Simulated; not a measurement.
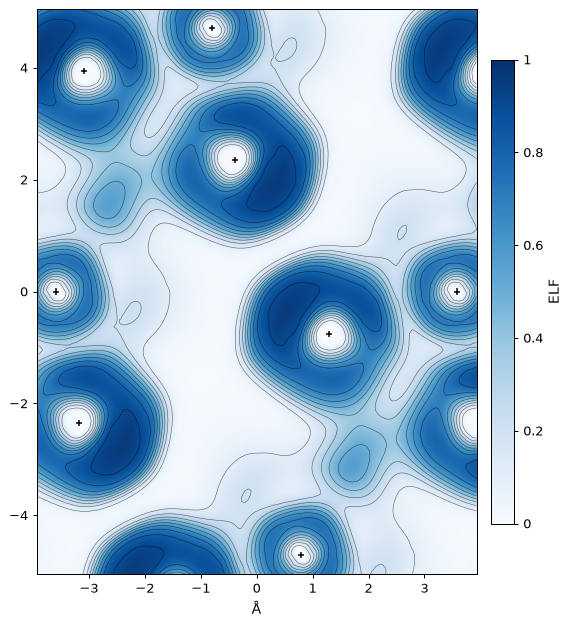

The ELF on a plane through atoms (crosses mark nuclei in the plane).

The calculation used an electronic-structure code, DFT r2SCAN, scalar-relativistic, plane waves, PAW.

Candidates:
A. SbAs, a = 6.97 Å, b = 4.03 Å, c = 4.30 Å, α = 90.00°, β = 122.76°, γ = 90.00°. Space group Cm; changed on purpose from its base cell (atom 1 (Sb) moved by (-0.300, +0.300) A along y and z); not relaxed (largest force 0.5 eV/Å).
B. WS₂, a = 6.32 Å, b = 6.32 Å, c = 7.16 Å, α = 63.83°, β = 63.83°, γ = 60.00°. Space group R3m; not relaxed (largest force 0.6 eV/Å); computed pressure about 3 GPa in this cell.
C. Ba, a = 3.91 Å, b = 5.70 Å, c = 4.09 Å, α = 90.00°, β = 116.83°, γ = 90.00°. Space group P2/m; changed on purpose from its base cell (strain -0.0300 x Voigt [0, 0, 0, 0, 0, 1], atoms carried along).

Which system is this?

Answer. Candidate B: WS₂ on the (11̄0) plane of the calculation cell, which holds W and S. W–S (2.39 Å): the ELF peaks at about 0.85 in the valence shell of S, 0.8 Å from its nucleus, and is about 0.50 at the midpoint.

Run times: 3 timed runs behind this (r2SCAN single point) took 83 s to 2.3 min of wall time each, on 1 to 2 threads of Arm Neoverse N1 or Arm Neoverse V1. The hosts were shared, so the times are rough. The program was a development build.
